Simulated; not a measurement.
## Run report: SnO, geometry relaxation (part 2 of 2)

Continued. System: SnO (slab, 4 atoms in the cell). Method: DFT PBE+D3(BJ), scalar-relativistic, plane waves, PAW, no spin polarisation; cutoff 420 eV, 6×6×1 k-mesh, Gaussian smearing of 0.02 eV. The structure derives from an entry of the Crystallography Open Database. It belongs to a series of runs on one base structure; here: strain along y +0.020, atoms relaxed.

Geometry of the input (Å; fractional positions):
```
3.8207  0.0000  0.0000
-0.0000  3.8971  0.0000
0.0000  0.0000  30.6344
Sn 0.9999  0.9999  0.4614
O  0.9999  0.4999  0.5000
O  0.4999  0.9999  0.5000
Sn 0.4998  0.4998  0.5386
```

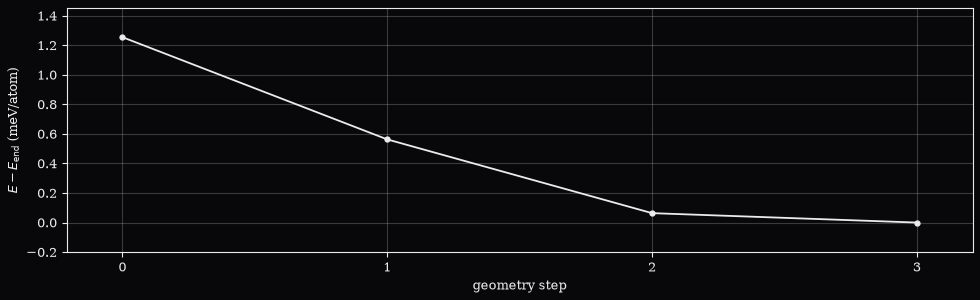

**Figure 1.** Progress of the relaxation, step by step (the first geometry is step 0 here and step 1 in the log).

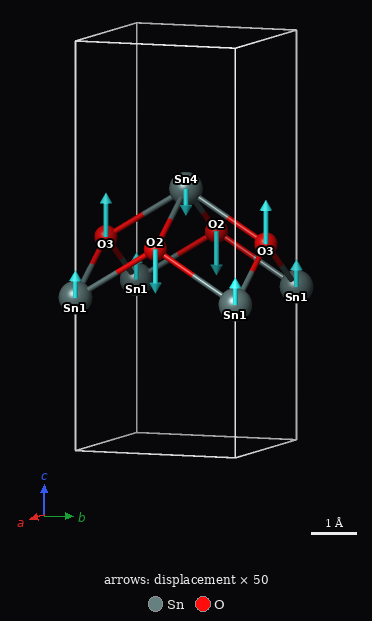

**Figure 2.** The starting structure with the displacements as teal arrows, magnified 50 times (ball-and-stick view of the cell of the calculation, with the vacuum cut short, seen slightly off an axis). The largest moves, 0.020 Å, are those of O2 and O3. By element the largest moves are O 0.020 Å, Sn 0.013 Å. The cell doesn't change. Among the contacts that change: O3–Sn4 2.279 → 2.262 Å, O2–Sn4 2.246 → 2.251 Å. The energy falls by 1.3 meV per atom in 3 geometry steps. The largest force component goes from 0.21 to 0.0017 eV/Å. (Atoms are counted from 1 in the order of the input.)

```
NSCF: frozen V_eff on 41 k-points
WARN: The output density's exchange-correlation potential varies sharply where the density is thin. Do not read a vacuum level from v_tot or v_xc, or from such a field of the output density. On a cell that repeats whose density bears no net charge and no dipole along the vacuum's axis use v_es (v_loc + v_h of the components); under efield.dipole_correction with no amplitude use v_es + v_field, which holds any external_charges[].barrier, or the levels of the report's work_function block, which leave it out; under a non-zero efield.amplitude the vacuum is tilted and has no level; on a cell that repeats and bears such a dipole with no correction it is tilted too, and efield.dipole_correction with no amplitude gives each side of its ramp a level where efield: is served; in a cell that repeats whose density bears a net charge (total_charge, or a fill off its count) it is curved and has none; of a slab under crystal.periodic whose density bears no net charge use v_es, which has a level on each side, short of where the two are joined; of another it falls or rises all the way out and has none; of a slab beside external_charges read slab_vacuum_level instead, which it has where they leave it neutral. The grid or the basis barely resolves most such structure, and the values can differ between equally converged runs; as a rule a tighter scf.convergence.dr2_threshold does not remove it. Where the density itself ripples (under the LDA too) a higher basis.ecutwfc lessens it. The files hold the spikes' plane waves up to the density's cutoff. Files: v_tot_of_output_density and the like, and their columns of v_z.tsv (output.write_potential); v_xc_of_output_density and the like, and their columns of v_comp_z.tsv (output.write_potential_components). Measured: with its Gaussian average of σ = 0.25 Å subtracted twice, the exchange-correlation potential is over 0.1 eV at 10 of the grid points where the equally averaged density (valence and model cores) is under 1e-3 e/Å³, and 0.129 eV at the most among them, at an averaged density of 8.7e-4 e/Å³. The input density's (outcome.potential() and, of a run that writes arrays, v_tot and v_xc) is over 0.1 eV, so measured, at 10 points of its own thin density, 0.128 eV at the most. See output.write_potential in the manual, Limitations
SCF converged after 5 iterations
Free energy (F): -13183.804677 eV
Harris-Foulkes:  -13183.804677 eV  (|F-HF|=2.71e-8)
Internal energy: -13183.804677 eV  (E = F + TS)
E sigma→0 (E₀):  -13183.804677 eV
Fermi energy:    -3.845640 eV
--- Per-component energies (eV) ---
  E_band       = -740.072190
  E_kinetic    = 721.427730
  E_local      = -64987.675574  (includes V_loc(G=0)·N_el)
  E_nonlocal   = 31.590367
  E_hartree    = 32326.528881
  E_xc         = -912.254277
  E_vxc        = -379.347125  (∫ρ·V_xc dr)
  E_paw        = -8587.149516  (= ΣΔE_a)
  E_vpaw       = -779.157762  (= ΣTr[D̂ρ^β])
  E_aug_tail   = 0.004775  (compensation charges beyond the density's cutoff)
  E_ewald      = 28224.260899
  E_disp       = -0.537963  (pairwise vdW)
  E_smearing   = -0.000000  (= −TS)
  E_closure    = 0.000000  (closes the sum)
  Σ components = -13183.804677   (vs F -13183.804677, Δ=0.00e0)
--- Forces (eV/Å), atoms counted from 1 ---
  atom   1  Sn     0.00000000     0.00000000     0.00009386
  atom   2  O     -0.00000000     0.00000000     0.00167089
  atom   3  O      0.00000000     0.00000000    -0.00167089
  atom   4  Sn     0.00000000    -0.00000000    -0.00009386
  max |Σ_I F_I| component: 1.03e-25 eV/Å
--- 2D stress c σ (N/m, compression-positive) ---
       -0.728853      -0.000000       0.000000
       -0.000000      -0.699743       0.000000
        0.000000       0.000000       0.000000
  P = ½ c Tr σ = -0.7143 N/m
--- Band table (eV; the first three rows and the last of 16) ---
  k-point 0: bands = ["-25.9427", "-25.5947", "-25.5604", "-25.5602", "-25.5504", "-25.5171", "-25.5169", "-25.4902", "-25.4838", "-25.4802", "-23.9039", "-21.5244", "-12.1361", "-10.0429", "-9.9081", "-9.0703", "-7.3990", "-7.0750", "-7.0618", "-5.3754", "-2.3481", "-2.3066", "-0.1732", "-0.0677"]
  k-point 1: bands = ["-25.9287", "-25.6026", "-25.5633", "-25.5584", "-25.5554", "-25.5449", "-25.5137", "-25.5092", "-25.4842", "-25.4741", "-23.7085", "-21.6556", "-12.0952", "-9.9810", "-9.7444", "-9.4801", "-7.6551", "-7.2997", "-6.9431", "-5.3610", "-1.8053", "-1.7722", "-0.8247", "0.1096"]
  k-point 2: bands = ["-25.8894", "-25.7122", "-25.5690", "-25.5651", "-25.5523", "-25.5492", "-25.5051", "-25.4901", "-25.4873", "-25.4708", "-23.2206", "-22.0392", "-11.8995", "-10.4585", "-9.6341", "-9.2825", "-8.1575", "-7.8811", "-6.5806", "-5.4455", "-1.8140", "-1.5168", "-0.5817", "-0.1908"]
  k-point 15: bands = ["-25.8695", "-25.8695", "-25.5672", "-25.5672", "-25.5332", "-25.5332", "-25.4740", "-25.4740", "-25.4626", "-25.4626", "-22.3588", "-22.3588", "-12.7738", "-12.7738", "-9.1218", "-9.1218", "-6.4318", "-6.4318", "-6.0542", "-6.0542", "-2.2480", "-2.2480", "-0.1322", "-0.1322"]
--- Relaxed structure (4 steps of the walk, 4 accepted, 0 SCFs on fresh bases) ---
  F+E_penalty+E_count = -13183.80467688 eV   max|allowed force component| = 1.671e-3 eV/Å
  cell:  # Å, volume = 456.1259 Å³
    - [3.820650906400262, 5.311093137273668e-6, 0.0]
    - [-5.417314999979487e-6, 3.8970639244997414, 0.0]
    - [0.0, 0.0, 30.6344298628]
  atoms:
    - { symbol: Sn, position: [0.9998506634499998, 0.99985066345, 0.46182594490752693] }
    - { symbol: O, position: [0.9998506634499998, 0.49985066345, 0.49933757627532177] }
    - { symbol: O, position: [0.49985066344999995, 0.99985066345, 0.5006624237246782] }
    - { symbol: Sn, position: [0.49985066345, 0.49985066345, 0.5381740550924732] }
```

## Trajectory as extended XYZ (Å, eV, eV/Å), 4 frames, from step=1 to step=4
```
4
Lattice="3.8207 0.0000 0.0000 -0.0000 3.8971 0.0000 0.0000 0.0000 30.6344" Properties=species:S:1:pos:R:3:forces:R:3 step=1 energy=-13183.79966
Sn    3.8201    3.8965   14.1352    0.0000   0.0000   0.2063
O     3.8201    1.9480   15.3172    0.0000   0.0000  -0.1185
O     1.9097    3.8965   15.3172    0.0000   0.0000   0.1185
Sn    1.9098    1.9480   16.4992    0.0000   0.0000  -0.2063
4
Lattice="3.8207 0.0000 0.0000 -0.0000 3.8971 0.0000 0.0000 0.0000 30.6344" Properties=species:S:1:pos:R:3:forces:R:3 step=2 energy=-13183.80242
Sn    3.8201    3.8965   14.1585    0.0000   0.0000  -0.1901
O     3.8201    1.9480   15.3028    0.0000   0.0000  -0.0397
O     1.9097    3.8965   15.3317    0.0000   0.0000   0.0397
Sn    1.9098    1.9480   16.4759    0.0000   0.0000   0.1901
4
Lattice="3.8207 0.0000 0.0000 -0.0000 3.8971 0.0000 0.0000 0.0000 30.6344" Properties=species:S:1:pos:R:3:forces:R:3 step=3 energy=-13183.80442
Sn    3.8201    3.8965   14.1490    0.0000   0.0000  -0.0234
O     3.8201    1.9480   15.3031    0.0000   0.0000  -0.0381
O     1.9097    3.8965   15.3313    0.0000   0.0000   0.0381
Sn    1.9098    1.9480   16.4854    0.0000   0.0000   0.0234
4
Lattice="3.8207 0.0000 0.0000 -0.0000 3.8971 0.0000 0.0000 0.0000 30.6344" Properties=species:S:1:pos:R:3:forces:R:3 step=4 energy=-13183.80468
Sn    3.8201    3.8965   14.1478    0.0000   0.0000   0.0001
O     3.8201    1.9480   15.2969    0.0000   0.0000   0.0017
O     1.9097    3.8965   15.3375    0.0000   0.0000  -0.0017
Sn    1.9098    1.9480   16.4867    0.0000   0.0000  -0.0001
```

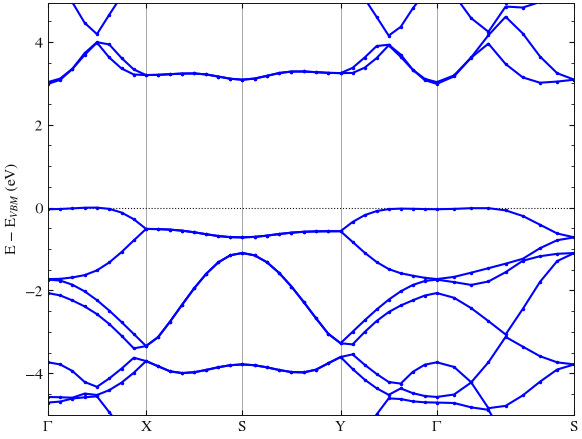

**Figure 3.** Band structure along Γ–X–S–Y–Γ–S, with energies from the valence-band top. There is a gap of 2.99 eV on this path.

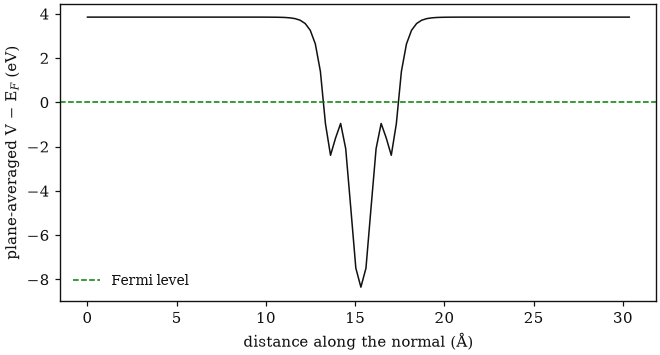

**Figure 4.** Plane average of the electrostatic potential energy of an electron across the cell, from the Fermi level. The vacuum level lies 3.85 eV above the Fermi level.

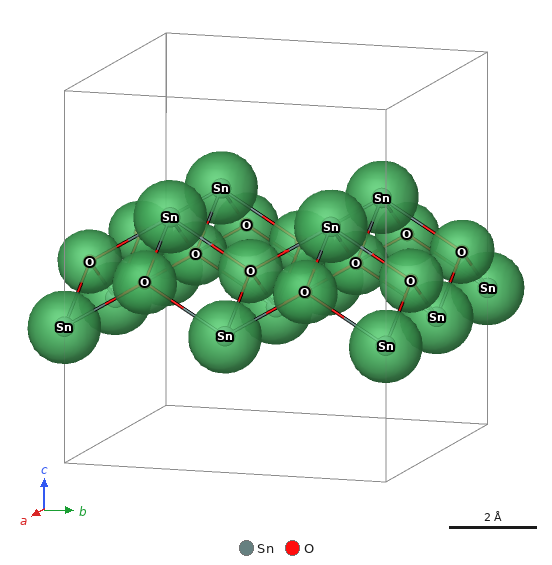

**Figure 5.** Isosurface of the valence charge density (pseudo) at 1 e/Å³ (green), seen slightly off an axis. Sticks mark near contacts. At this value the density breaks into separate islands; it holds about 65 % of the electrons treated as valence (semicore included). It is pinched off along the Sn–O (2.25 Å) contacts. On the grid the lowest density along these lines, outside the cores, is 0.45 e/Å³ (Sn–O, 2.25 Å). The fields are those of the smooth PAW valence density.

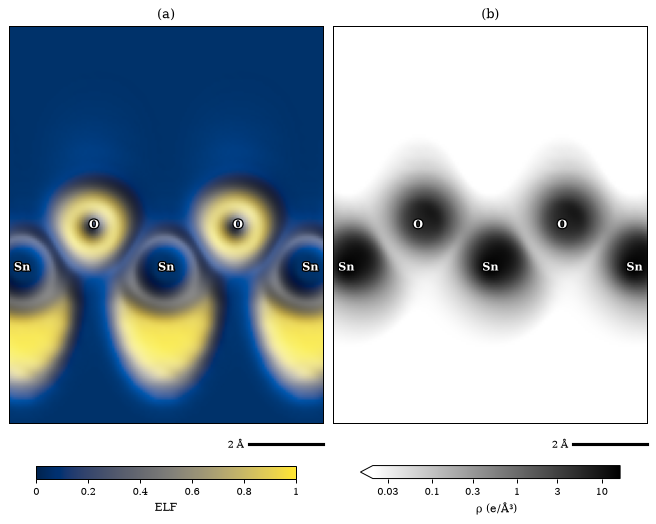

**Figure 6.** (a) electron localisation function; (b) valence charge density (pseudo) on the (100) plane of the calculation cell, a cut from vacuum to vacuum. The section cuts through Sn and O sites. Sn–O (2.26 Å): ρ is about 0.44 e/Å³ halfway; the ELF is about 0.20 at the midpoint. The density dies away to nearly zero in the vacuum.

## Summary

```json
{"quantity": "outcome", "value": "converged"}
{"quantity": "electrons treated", "value": "40"}
{"quantity": "free energy", "value": "−13183.8047 eV"}
{"quantity": "vacuum level above the Fermi level, top face", "value": "3.85 eV"}
{"quantity": "vacuum level above the Fermi level, bottom face", "value": "3.85 eV"}
{"quantity": "Fermi energy", "value": "−3.846 eV"}
{"quantity": "gap on the k-point mesh", "value": "3.00 eV"}
{"quantity": "gap on the band path", "value": "2.99 eV"}
{"quantity": "final volume", "value": "456.13 Å³"}
{"quantity": "vacuum level above the Fermi level (upper face)", "value": "3.85 eV"}
{"quantity": "largest force (length of the vector) at the end", "value": "0.002 eV/Å"}
{"quantity": "wall time", "value": "12 s (CPU time 23 s)"}
{"quantity": "peak memory", "value": "0.74 GiB"}
```

The program warns: the SCF threshold is looser than advised for the printed stress; the structure was made exactly symmetric; the exchange-correlation potential is rough where the density is thin.

Hardware used: 2 threads of AMD EPYC 9R45 (Zen 5). The host was shared with other jobs. The program was a development build.
